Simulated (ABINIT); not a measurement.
# Ga (P-1) in ABINIT: phonons with LDA

Aim: the phonons of Ga with LDA.

Program: ABINIT 10.8.3 (patched build). These are calculated values, not measurements. Logs are shortened: lines on timing, memory, paths and dates and some standing lists are left out, and cuts for length are marked. The log counts tension as positive stress, the text compression.

## 1. The cell of the first run

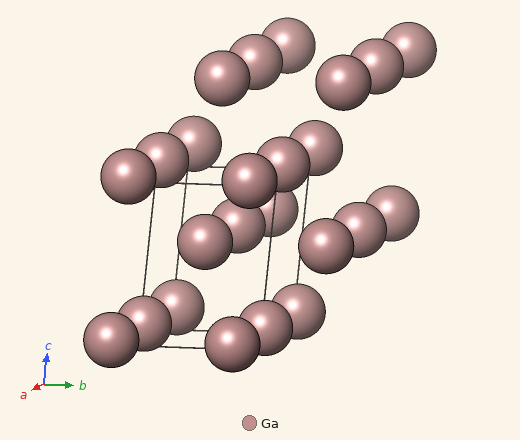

The structure, seen slightly off an axis (gallium pink).

This isn't the form of Ga at room conditions, which is orthorhombic.

## 2. Phonons, LDA (cell strained at random at fixed volume)

The input, run.abi:

```
# Datasets
ndtset 2

# Pseudopotentials
pp_dirpath "./"
pseudos "Ga.hgh"

# Structure
acell 3*1.0 Angstrom
rprim
     2.7931880000     0.0327920000    -0.0428830000
     0.0387310000     3.2597430000     0.0260170000
    -1.4121570000     0.0157800000     4.0183050000
ntypat 1
znucl 31
natom 2
typat 1 1
chkprim 0
chksymtnons 0
tolsym 1.0e-6
xred
   0.1345962700            3/4   0.7701668300
   0.8654037300            1/4   0.2298331700

# Plane-wave basis
ecut 22.5

# k points
ngkpt 12 10 8
nshiftk 1
shiftk 0.0 0.0 0.0

# Exchange and correlation
ixc 7

# Bands and occupations
nband 11
occopt 3
tsmear 0.00499791

# SCF cycle
nstep 80

# Output
prteig 0
prtebands 0
prtwf 0
prtden 0
prtpot 0

# Dataset 1: ground state
kptopt1 1
tolvrs1 1.0e-15
prtwf1 1
tolwfr1 1.0e-14
nbdbuf1 4
nline1 6

# Dataset 2: response at q = 0 to atomic displacements
rfphon2 1
rfatpol2 1 2
rfdir2 1 1 1
getwfk2 1
kptopt2 2
nqpt2 1
qpt2 0.0 0.0 0.0
tolvrs2 1.0e-5
```

The input, mrgddb.in:

```
merged_DDB
Ga
2
runo_DS1_DDB
runo_DS2_DDB
```

The input, anaddb.abi:

```
ddb_filepath "merged_DDB"
output_file "anaddb.abo"
outdata_prefix "ana"
asr 1
chneut 0
dipdip 0
dieflag 0
enunit 0
eivec 1
nph1l 1
qph1l 0.0 0.0 0.0 1.0
```

Potentials or basis: HGH LDA.

On the command line:

```sh
abinit run.abi > log 2>&1
mrgddb < mrgddb.in > mrgddb.log 2>&1
anaddb anaddb.abi > anaddb.log 2>&1
```

run.abo:

```text
.Version 10.8.3 of ABINIT
 DATASET    1 : space group P-1 (#  2); Bravais aP (primitive triclinic)
================================================================================
 Values of the parameters that define the memory need for DATASET  1.
     intxc =       0    ionmov =       0      iscf =       7    lmnmax =       6
     lnmax =       6     mgfft =      36  mpssoang =       3    mqgrid =    3001
     natom =       2  nloc_mem =       1    nspden =       1   nspinor =       1
    nsppol =       1      nsym =       2    n1xccc =       0    ntypat =       1
    occopt =       3   xclevel =       1
       mpw =        1271          nfft =       25920          nkpt =         484
================================================================================
================================================================================

 DATASET    2 : space group P-1 (#  2); Bravais aP (primitive triclinic)
================================================================================
 Values of the parameters that define the memory need for DATASET  2 (RF).
     intxc =       0      iscf =       7    lmnmax =       6     lnmax =       6
     mgfft =      36  mpssoang =       3    mqgrid =    3001     natom =       2
  nloc_mem =       1    nspden =       1   nspinor =       1    nsppol =       1
      nsym =       2    n1xccc =       0    ntypat =       1    occopt =       3
   xclevel =       1
      nfft =       25920          nkpt =         484
================================================================================
================================================================================

--------------------------------------------------------------------------------
------------- Echo of variables that govern the present computation ------------
--------------------------------------------------------------------------------
 -outvars: echo values of preprocessed input variables --------
            acell      1.8897261259E+00  1.8897261259E+00  1.8897261259E+00 Bohr
              amu      6.97230000E+01
          chkprim           0
      chksymtnons           0
             ecut      2.25000000E+01 Hartree
           getwfk1          0
           getwfk2          1
                       outvar_i_n : Printing only first  50 k-points.
              ixc           7
           jdtset        1    2
                       outvar_i_n : Printing only first  50 k-points.
           kptopt1          1
           kptopt2          2
         kptrlatt       12    0    0      0   10    0      0    0    8
          kptrlen      6.16065249E+01
            natom           2
            nband          11
           nbdbuf1          4
           nbdbuf2          2
           ndtset           2
            ngfft          24      30      36
             nkpt         484
            nline1          6
[... 219 lines left out ...]
  LDA: Perdew-Wang 92 LSD fit to Ceperley-Alder data - ixc=7
  J.P.Perdew and Y.Wang, PRB 45, 13244 (1992)

 Real(R)+Recip(G) space primitive vectors, cartesian coordinates (Bohr,Bohr^-1):
 R(1)=  5.2783603  0.0619679 -0.0810371  G(1)=  0.1905137 -0.0027981  0.0669634
 R(2)=  0.0731910  6.1600215  0.0491650  G(2)= -0.0019264  0.1623705 -0.0013146
 R(3)= -2.6685900  0.0298199  7.5934959  G(3)=  0.0020456 -0.0010811  0.1324148
 Unit cell volume ucvol=  2.4551848E+02 bohr^3
 Angles (23,13,12)=  8.95820478E+01  1.10238377E+02  8.86538681E+01 degrees
 setup1 : take into account q-point for computing boxcut.

 getcut: wavevector=  0.0000  0.0000  0.0000  ngfft=  24  30  36
         ecut(hartree)=     22.500   => boxcut(ratio)=   2.09478
--------------------------------------------------------------------------------

 ==>  initialize data related to q vector <==

 The list of irreducible perturbations for this q vector is:
    1)    idir= 1    ipert=   1
    2)    idir= 2    ipert=   1
    3)    idir= 3    ipert=   1

================================================================================
[... 127 lines left out ...]
 2DEtotal=    0.1990027390E+01 Ha. Also 2DEtotal=    0.541514039425E+02 eV
    (2DErelax=   -5.4345135684E+01 Ha. 2DEnonrelax=    5.6335163073E+01 Ha)
    (  non-var. 2DEtotal :    1.9900358735E+00 Ha)

================================================================================

 ---- first-order wavefunction calculations are completed ----

 ==> Compute Derivative Database <==

  Dynamical matrix, in cartesian coordinates,
   if specified in the inputs, asr has been imposed
     j1       j2             matrix element
  dir pert dir pert     real part    imaginary part

   1    1   1    1         0.0026806055         0.0000000000
   1    1   2    1        -0.0006858274        -0.0000000000
   1    1   3    1         0.0008408387        -0.0000000000
   1    1   1    2        -0.0026806055        -0.0000000000
   1    1   2    2         0.0006858274         0.0000000000
   1    1   3    2        -0.0008408387         0.0000000000
[... 29 lines left out ...]
   3    2   1    1        -0.0008408387        -0.0000000000
   3    2   2    1         0.0025632129         0.0000000000
   3    2   3    1        -0.0347904116        -0.0000000000
   3    2   1    2         0.0008408387         0.0000000000
   3    2   2    2        -0.0025632129        -0.0000000000
   3    2   3    2         0.0347904116         0.0000000000

  Phonon wavevector (reduced coordinates) :  0.00000  0.00000  0.00000
 Phonon energies in Hartree :
   0.000000E+00  0.000000E+00  0.000000E+00  2.026052E-04  4.015354E-04
   7.430111E-04
 Phonon frequencies in cm-1    :
   0.000000E+00  0.000000E+00  0.000000E+00  4.446669E+01  8.812683E+01
   1.630721E+02

== END DATASET(S) ==============================================================
================================================================================

 -outvars: echo values of variables after computation  --------
            acell      1.8897261259E+00  1.8897261259E+00  1.8897261259E+00 Bohr
           etotal1    -4.5120970745E+00
           etotal2     1.9900273897E+00
            fcart1     8.3265116490E-05  5.4491380938E-05 -6.3059158739E-04
                      -8.3265116490E-05 -5.4491380938E-05  6.3059158739E-04
            fcart2     0.0000000000E+00  0.0000000000E+00  0.0000000000E+00
                       0.0000000000E+00  0.0000000000E+00  0.0000000000E+00
            rprim      2.7931880000E+00  3.2792000000E-02 -4.2883000000E-02
                       3.8731000000E-02  3.2597430000E+00  2.6017000000E-02
                      -1.4121570000E+00  1.5780000000E-02  4.0183050000E+00
           strten1     2.1878935349E-04  1.4163311883E-04  1.5929936764E-04
                       1.7463176213E-05 -1.0099217853E-05 -1.5596555821E-06
           strten2     0.0000000000E+00  0.0000000000E+00  0.0000000000E+00
                       0.0000000000E+00  0.0000000000E+00  0.0000000000E+00
           xangst     -6.8259554394E-01  2.4613741635E+00  3.1085060820E+00
                       2.1023575439E+00  8.4694083654E-01  8.9293291802E-01
             xred      1.3459627000E-01  7.5000000000E-01  7.7016683000E-01
                       8.6540373000E-01  2.5000000000E-01  2.2983317000E-01
 Calculation completed.
```

It took 5.9 min on 1 thread of Arm Neoverse V1, shared host; peak memory 0.38 GiB.

These settings aren't checked as converged (typed here: ecut_ha = 22.5): the numbers below hold their error.

Results:

- Free energy: -122.7804 eV
- Pressure: -5.1 GPa
- Largest force: 0.033 eV/Å
- Band gap on the k mesh: none (metal or under the smearing width)
- Highest phonon frequency at Γ: 163 cm⁻¹

Caveat: the atoms weren't relaxed first, which shifts response properties; the cell is more than 3 GPa from zero pressure, which shifts response properties; HGH potentials are hard and often keep d shells in the core, so these values are rough.
